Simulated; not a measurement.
RbScS2 (space group R-3m, No. 166): the geometry relaxed with DFT, PBEsol, plane waves, PAW.

```yaml
crystal:
  lattice:
    - [3.80729, 0.00000, 0.00000]
    - [-1.90364, 3.29721, 0.00000]
    - [0.00000, 0.00000, 22.46357]
  atoms:
    - { symbol: Rb, position: [0.00000, 0.00000, 0.00000] }
    - { symbol: Sc, position: [0.66667, 0.33333, 0.83333] }
    - { symbol: S, position: [0.33333, 0.66667, 0.89489] }
    - { symbol: S, position: [0.00000, 0.00000, 0.77178] }
    - { symbol: Rb, position: [0.66667, 0.33333, 0.33333] }
    - { symbol: Sc, position: [0.33333, 0.66667, 0.16667] }
    - { symbol: S, position: [0.00000, 0.00000, 0.22822] }
    - { symbol: S, position: [0.66667, 0.33333, 0.10511] }
    - { symbol: Rb, position: [0.33333, 0.66667, 0.66667] }
    - { symbol: Sc, position: [0.00000, 0.00000, 0.50000] }
    - { symbol: S, position: [0.66667, 0.33333, 0.56156] }
    - { symbol: S, position: [0.33333, 0.66667, 0.43844] }
```

Bonds are taken as S–Sc below 2.9 Å; Rb is left out of the net, as the electropositive filling of the structure. The graph is simplified in the usual way: terminal and isolated atoms are pruned, two-connected atoms become edges.

What net does this leave?

The result is a binodal (3,6)-connected, two-periodic (layers) net: S is a 3-connected node; Sc is a 6-connected node, in the ratio 2:1. It is the kgd net, known from the layers of CdI2 (1T type). The layers lie parallel to (001).

```json
{"node": "S", "links": "3", "point symbol": "4^3", "coordination sequence": "3 12 9 24 15"}
{"node": "Sc", "links": "6", "point symbol": "4^6.6^6.8^3", "coordination sequence": "6 6 18 12 30"}
```

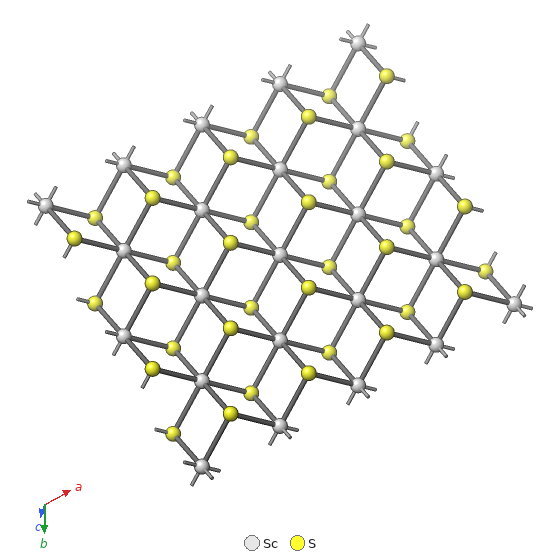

Nodes are coloured by element. One layer is drawn. Short stubs are edges that leave the cut-out.

Cost: the PBEsol relaxation behind this (4 atoms in its input) took 31 s of wall time on 2 threads of Arm Neoverse N1. Launch command: `dft run input.yaml --threads 2 --pin off --max-ram 2211MiB --backend cpu --events-out ev --progress --plain --runs-dir out`. The host was shared with other jobs. The program was a development build.
